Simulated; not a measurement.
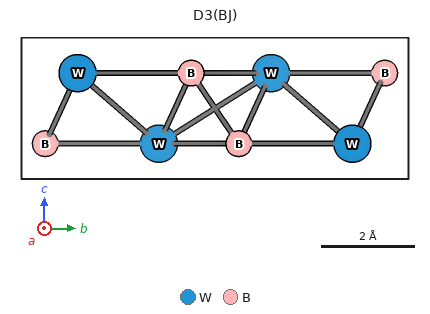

A crystal of BW (set up in Cmcm), relaxed (cell and atoms) with several dispersion corrections. The picture shows the result with D3(BJ). The picture is a ball-and-stick view of the conventional cell (2 times the calculation's cell), seen along the a axis. Lengths and directions refer to the drawn axes.

Computed with an electronic-structure code: PBEsol, built-in PAW. (plane-wave cutoff 420 eV; k-point mesh 9 × 9 × 9; occupations fermi-dirac; smearing width 0.05 eV; no spin polarisation; cell and atoms relaxed; force threshold 0.01 eV/Å)

```tsv
dispersion correction	volume (Å³/atom)	a (Å)	b (Å)	c (Å)
D3(BJ)-ATM	?	?	?	?
D3(BJ)	10.041	3.126	8.394	3.062
none	10.262	3.150	8.453	3.083
D4	10.130	3.136	8.414	3.072
```

Fill in the missing row.

Answer. With D3(BJ)-ATM the volume falls between D3(BJ) (10.041) and D4 (10.130). The calculation gives 10.091 Å³/atom (a = 3.131 Å, b = 8.407 Å, c = 3.067 Å). In order of volume: D3(BJ) < D3(BJ)-ATM < D4 < none; the spread is 2.2 %.

Run times: 4 timed runs behind this (inputs of 4 atoms) needed 24 to 31 s of wall time each, on 2 threads of Arm Neoverse V1. Of these: PBEsol+D4 cell relaxation, 24 s; PBEsol+D3(BJ) cell relaxation, 29 s. The times give a sense of scale, and aren't a controlled comparison. The hosts were shared, and the program was a development build.
